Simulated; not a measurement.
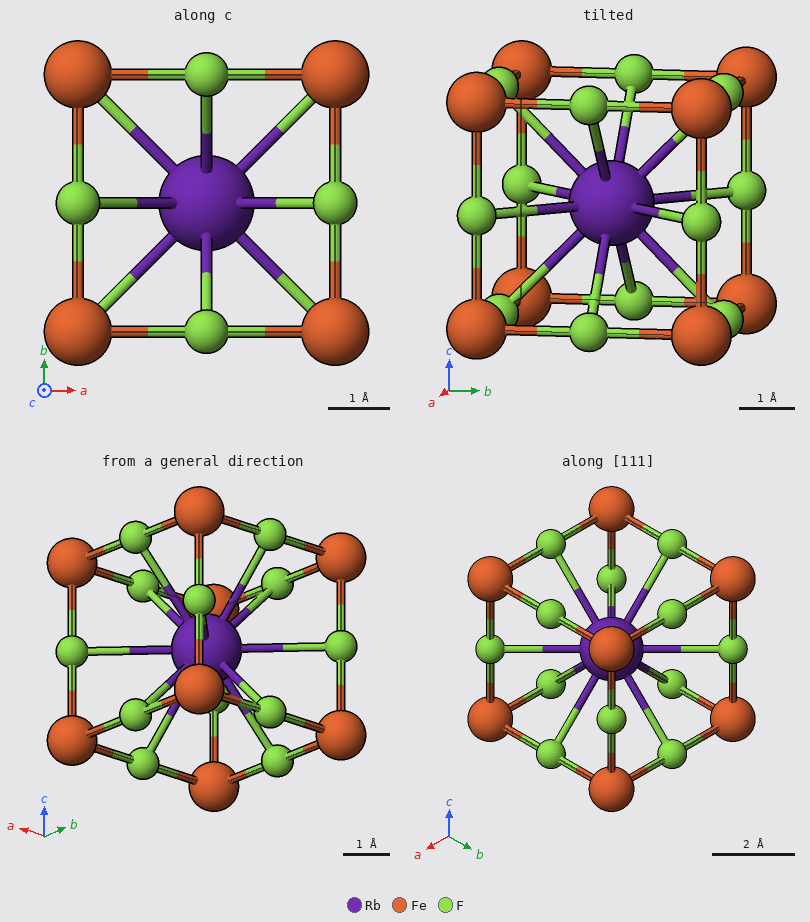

An orthographic ball-and-stick view of the structure, along the c axis, slightly off an axis, from a general direction and along [111]. One conventional unit cell is framed, with atoms on its boundary repeated.

The box has a = 4.22 Å, b = 4.22 Å, c = 4.22 Å, α = 90.00°, β = 90.00°, γ = 90.00°.

Connected in the drawing: F–Fe up to 2.46 Å, F–Rb up to 3.60 Å (cut-off distances).

### What is the chemical formula?

RbFeF₃. The cell holds 1 Rb, 1 Fe, 3 F, counting shared atoms by their share.

### Identify the space group.

Pm-3m (No. 221), with Rb on 1b, Fe on 1a and F on 3d.

### Identify the structure type.

Cubic perovskite.

### What does the coordination shell of Rb look like?

Twelve F in a cuboctahedral arrangement at about 3.0 Å.

### Describe the connectivity.

The bonds build a three-dimensional framework.

The structure comes from a structure listed in the Materials Project. Earlier steps of the study may have refined or changed the cell and positions. A calculation with the program used it as input.

Cost: the PBE single point behind this (5 atoms in its input) needed 5.9 s (wall time) on one thread (processor not recorded). Command: `dft run input.yaml --threads 1 --pin off --max-ram 1331MiB --backend cpu --events-out ev --progress --plain --runs-dir out`. The program was a development build.
